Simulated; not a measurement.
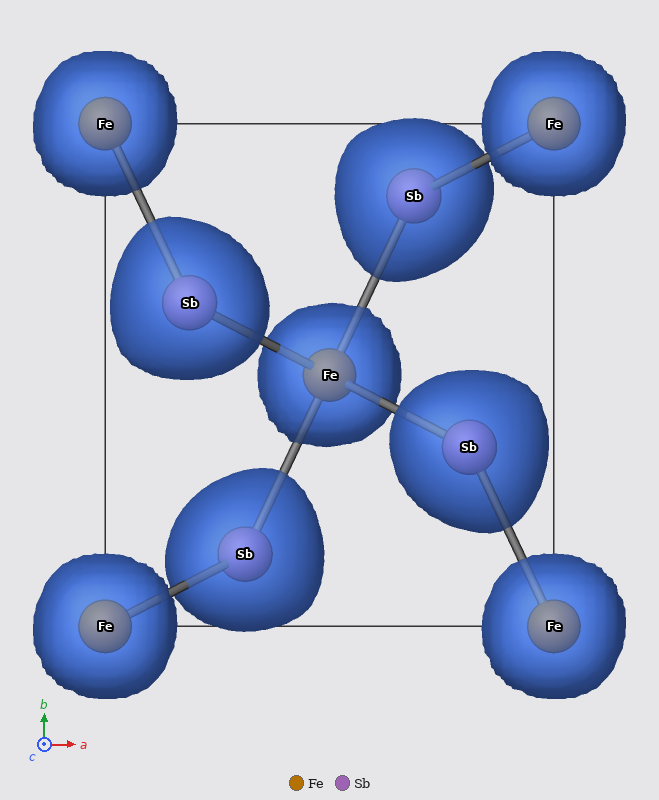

FeSb2. Isosurface of the valence electron density at 0.5 e/Å³ (blue), seen along the c axis. Sticks mark near contacts.

Space group Pnnm; spin-polarised.

These are results of DFT r2SCAN, plane waves, PAW, not measurements.

In a PAW calculation such maps are meaningful between the atoms, not at the nuclei.

Q: Which contacts does the surface bridge?

A: At this value the density breaks into separate islands; it holds about 75 % of the electrons treated as valence. It bridges none of the near contacts. It is pinched off along the sampled Fe–Sb (2.57 Å), Sb–Sb (2.88 Å) and Sb–Sb (3.19 Å) contacts. On the grid the lowest density along these lines, outside the cores, is 0.42 e/Å³ (Fe–Sb, 2.57 Å), 0.38 e/Å³ (Sb–Sb, 2.88 Å) and 0.22 e/Å³ (Sb–Sb, 3.19 Å).

The run behind this (6 atoms in its input) took 2.3 min of wall time on one thread of Intel Xeon 6975P-C (Granite Rapids). The host was shared with other jobs. The program was a development build.
